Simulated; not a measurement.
**What a change does: single-point calculation on TiSi**

System: TiSi (Cmmm, 2 atoms in the cell).
Method of run A: DFT PBEsol, scalar-relativistic, plane waves, PAW, no spin polarisation.

The structure derives from a Materials Project entry. Text and figures count atoms from 1; the logs count them from 0 in places.

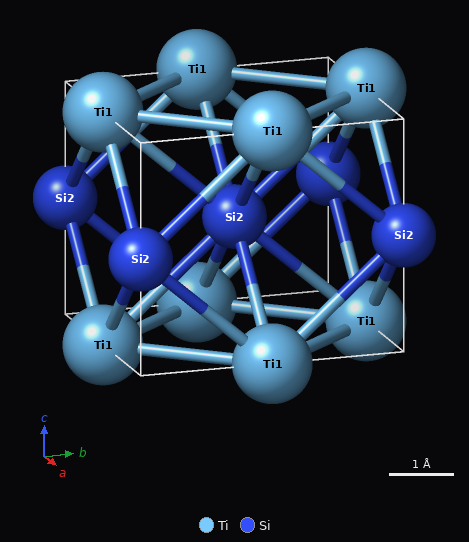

**Figure 1.** The structure as given in the input (ball-and-stick view of the cell 2 times as large as that of the calculation, set on its symmetry axes, seen slightly off an axis; atoms are numbered from 1 in the order of the input). An atom can appear more than once, as a periodic image.

**The input, run A**
```yaml
crystal:
  lattice:
    - [1.87066334, -2.18115272, 0.0]
    - [1.87066334, 2.18115272, 0.0]
    - [0.0, 0.0, 3.803934]
  atoms:
    - { symbol: Ti, position: [0.5, 0.5, 0.0] }
    - { symbol: Si, position: [0.0, 0.0, 0.5] }
basis:
  ecutwfc: 420
kpoints:
  mp_grid: { grid: [18, 18, 12] }
hamiltonian:
  xc: pbesol
scf:
  occupations: { method: gaussian, width: 0.15 }
output:
  forces: true
  stress: true
  eigenvalues: true
```

Launched with:
```bash
dft run input.yaml --threads 1 --pin off --max-ram 2560MiB --backend cpu --events-out ev --progress --plain --runs-dir out
```

Hardware: 1 thread of Intel Xeon (Granite Rapids), 192 GiB of memory available, shared host.

**Output, shortened to warnings, some set-up lines, iterations and results (run A)**
```
Basis set: ecut = 420 eV, 593 PW (Γ), exchange–correlation on 40×40×54 points (8 copies of the dense FFT grid, shifted against one another)
Symmetry: 8 space group operations
k-points: 637 of 3888
Initial density: superposition of atomic densities (neutral atoms: chi_scale 0, normalization atom), corrected by the library's trained network
[...]
SCF iter   1: F=—  HF=-3096.540246 eV  |F-HF|=—  |Δ(HF+E_count)|=         —  Δρ=6.75e-3  dr2=1.17e-2  ethr=1.77e-3  ⟨swp⟩=5.0  Hψ=40660  notcnv=0
SCF iter   2: F=—  HF=-3096.537765 eV  |F-HF|=—  |Δ(HF+E_count)|=   2.48e-3  Δρ=3.33e-3  dr2=3.02e-3  ethr=7.32e-5  ⟨swp⟩=1.0  Hψ=12743  notcnv=0
SCF iter   3: F=—  HF=-3096.537146 eV  |F-HF|=—  |Δ(HF+E_count)|=   6.19e-4  Δρ=2.12e-4  dr2=1.07e-5  ethr=1.88e-5  ⟨swp⟩=2.7  Hψ=11837  notcnv=0
SCF iter   4: F=—  HF=-3096.537089 eV  |F-HF|=—  |Δ(HF+E_count)|=   5.69e-5  Δρ=6.69e-5  dr2=2.34e-6  ethr=6.68e-8  ⟨swp⟩=2.0  Hψ=11034  notcnv=0
SCF iter   5: F=-3096.537088 eV  HF=-3096.537088 eV  |F-HF|=1.17e-8  |Δ(HF+E_count)|=   7.87e-7  Δρ=1.26e-5  dr2=2.95e-8  ethr=1.46e-8  ⟨swp⟩=2.0  Hψ=10142  notcnv=0
SCF iter   6: F=-3096.537088 eV  HF=-3096.537088 eV  |F-HF|=9.07e-10  |Δ(HF+E_count)|=   1.72e-8  Δρ=2.49e-6  dr2=1.51e-9  ethr=1.84e-10  ⟨swp⟩=1.7  Hψ=23900  notcnv=0
SCF 1 converged in 6 iterations: F = -3096.537088 eV  dr2 = 1.51e-9
SCF converged after 6 iterations
Free energy (F): -3096.537088 eV
Harris-Foulkes:  -3096.537088 eV  (|F-HF|=9.07e-10)
Internal energy: -3096.522969 eV  (E = F + TS)
E sigma→0 (E₀):  -3096.530029 eV
Entropy (-TS):   -0.014119 eV (-7.059 meV/atom)
Fermi energy:    12.341852 eV
--- Per-component energies (eV) ---
  E_band       = -143.361500
  E_kinetic    = 313.498021
  E_local      = -985.162940  (includes V_loc(G=0)·N_el)
  E_nonlocal   = 34.901672
  E_hartree    = 418.090275
  E_xc         = -152.415204
  E_vxc        = -169.710656  (∫ρ·V_xc dr)
  E_paw        = -1521.384628  (= ΣΔE_a)
  E_vpaw       = -173.067421  (= ΣTr[D̂ρ^β])
  E_aug_tail   = 0.000126  (compensation charges beyond the density's cutoff)
  E_ewald      = -1204.221236
  E_core_change = 0.170945  (= ΣΔE_core)
  E_smearing   = -0.014119  (= −TS)
  E_closure    = 0.000000  (closes the sum)
  Σ components = -3096.537088   (vs F -3096.537088, Δ=0.00e0)
--- Forces (eV/Å), atoms counted from 1 ---
  atom   1  Ti     0.00000000     0.00000000     0.00000000
  atom   2  Si     0.00000000     0.00000000     0.00000000
  max |Σ_I F_I| component: 0.00e0 eV/Å
--- Stress (GPa, compression-positive) ---
      -12.074438       0.000000       0.000000
        0.000000     -10.191056       0.000000
        0.000000       0.000000      -9.275937
  P = ⅓ Tr σ = -10.5138 GPa (-105.138 kbar)
```

Run B used a changed input.

**The two runs side by side**

```tsv
quantity	run A	run B
outcome	converged	converged
free energy per atom (eV)	−1548.2685	−1548.2530
energy per atom, smearing taken to zero (eV)	−1548.2650	−1548.2495
gap on the mesh (eV)	0.00	0.00
pressure (GPa)	−10.51	−12.21
volume per atom (Å³)	15.52	15.75
largest force (eV/Å)	0.000	0.000
SCF iterations	6	6
irreducible k-points	637	637
plane waves at Γ	593	601
wall time (shared host)	8.4 s	8.5 s
```

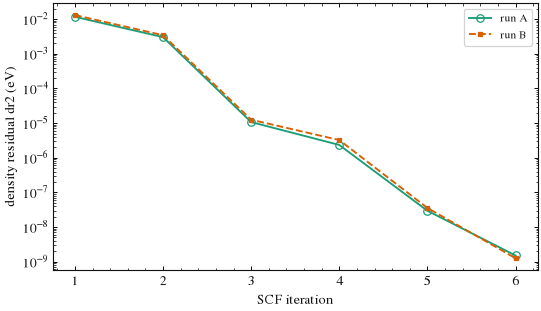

**Figure 2.** Convergence of the two runs: density residual dr2 against the SCF iteration. Run A takes 6 iterations in all, and run B takes 6.

Which change of the input explains these differences?

The change (lines with − go, lines with + come):
```diff
-    - [0.0, 0.0, 3.803934]
+    - [0.0, 0.0, 3.86099301]
```

With the same functional and potentials, run B lies 15.6 meV per atom higher. The pressure goes from −10.51 to −12.21 GPa. The volume per atom goes from 15.52 to 15.75 Å³. The number of SCF iterations is the same. The plane waves at Γ go from 593 to 601.

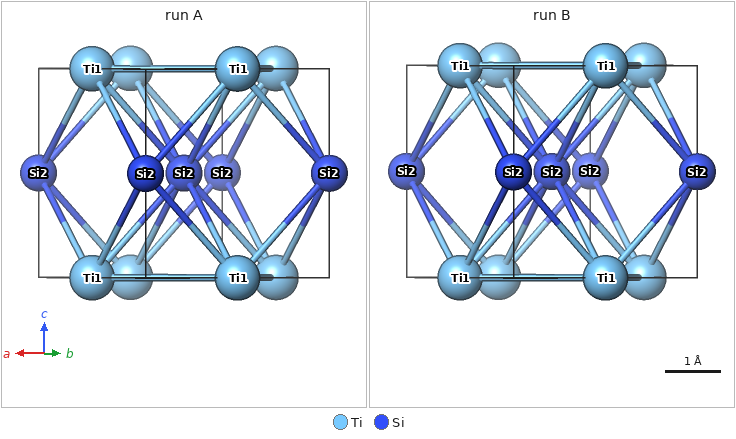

**Figure 3.** The two input geometries at one scale (ball-and-stick view of the cell 2 times as large as that of the calculation, set on its symmetry axes, seen at an oblique angle). The atoms keep their places relative to the cell (all moves are under 0.005 Å). The volume changes by +1.5 %, with a stays at 3.741 Å, b stays at 4.362 Å, c 3.804 → 3.861 Å (+1.5 %). Among the contacts that change: Ti1–Si2 2.668 → 2.688 Å.

**Output, shortened to warnings, some set-up lines, iterations and results (run B)**
```
Basis set: ecut = 420 eV, 601 PW (Γ), exchange–correlation on 40×40×54 points (8 copies of the dense FFT grid, shifted against one another)
Symmetry: 8 space group operations
k-points: 637 of 3888
Initial density: superposition of atomic densities (neutral atoms: chi_scale 0, normalization atom), corrected by the library's trained network
[...]
SCF iter   1: F=—  HF=-3096.509339 eV  |F-HF|=—  |Δ(HF+E_count)|=         —  Δρ=6.92e-3  dr2=1.31e-2  ethr=1.77e-3  ⟨swp⟩=5.0  Hψ=40715  notcnv=0
SCF iter   2: F=—  HF=-3096.506660 eV  |F-HF|=—  |Δ(HF+E_count)|=   2.68e-3  Δρ=3.42e-3  dr2=3.44e-3  ethr=8.19e-5  ⟨swp⟩=1.0  Hψ=12740  notcnv=0
SCF iter   3: F=—  HF=-3096.505973 eV  |F-HF|=—  |Δ(HF+E_count)|=   6.86e-4  Δρ=2.12e-4  dr2=1.25e-5  ethr=2.15e-5  ⟨swp⟩=2.5  Hψ=10996  notcnv=0
SCF iter   4: F=—  HF=-3096.505914 eV  |F-HF|=—  |Δ(HF+E_count)|=   5.94e-5  Δρ=7.61e-5  dr2=3.24e-6  ethr=7.80e-8  ⟨swp⟩=2.1  Hψ=11409  notcnv=0
SCF iter   5: F=-3096.505913 eV  HF=-3096.505913 eV  |F-HF|=1.24e-8  |Δ(HF+E_count)|=   1.08e-6  Δρ=1.35e-5  dr2=3.56e-8  ethr=2.03e-8  ⟨swp⟩=2.0  Hψ=10211  notcnv=0
SCF iter   6: F=-3096.505913 eV  HF=-3096.505913 eV  |F-HF|=6.73e-10  |Δ(HF+E_count)|=   1.99e-8  Δρ=2.10e-6  dr2=1.26e-9  ethr=2.23e-10  ⟨swp⟩=1.8  Hψ=24227  notcnv=0
SCF 1 converged in 6 iterations: F = -3096.505913 eV  dr2 = 1.26e-9
SCF converged after 6 iterations
Free energy (F): -3096.505913 eV
Harris-Foulkes:  -3096.505913 eV  (|F-HF|=6.73e-10)
Internal energy: -3096.492082 eV  (E = F + TS)
E sigma→0 (E₀):  -3096.498997 eV
Entropy (-TS):   -0.013831 eV (-6.916 meV/atom)
Fermi energy:    12.137719 eV
--- Per-component energies (eV) ---
  E_band       = -146.732847
  E_kinetic    = 312.813036
  E_local      = -995.658996  (includes V_loc(G=0)·N_el)
  E_nonlocal   = 34.827686
  E_hartree    = 421.804650
  E_xc         = -152.131491
  E_vxc        = -169.339265  (∫ρ·V_xc dr)
  E_paw        = -1521.320452  (= ΣΔE_a)
  E_vpaw       = -172.984270  (= ΣTr[D̂ρ^β])
  E_aug_tail   = 0.000116  (compensation charges beyond the density's cutoff)
  E_ewald      = -1196.997576
  E_core_change = 0.170945  (= ΣΔE_core)
  E_smearing   = -0.013831  (= −TS)
  E_closure    = 0.000000  (closes the sum)
  Σ components = -3096.505913   (vs F -3096.505913, Δ=0.00e0)
--- Forces (eV/Å), atoms counted from 1 ---
  atom   1  Ti    -0.00000000     0.00000000     0.00000000
  atom   2  Si     0.00000000     0.00000000     0.00000000
  max |Σ_I F_I| component: 1.24e-29 eV/Å
--- Stress (GPa, compression-positive) ---
      -13.183227       0.000000       0.000000
        0.000000     -11.301701       0.000000
        0.000000       0.000000     -12.145365
  P = ⅓ Tr σ = -12.2101 GPa (-122.101 kbar)
```

For run A: The cell is under a tension of 10.5 GPa at this level, so it is not at its volume of zero pressure. For run B: The cell is under a tension of 12.2 GPa at this level, so it is not at its volume of zero pressure.
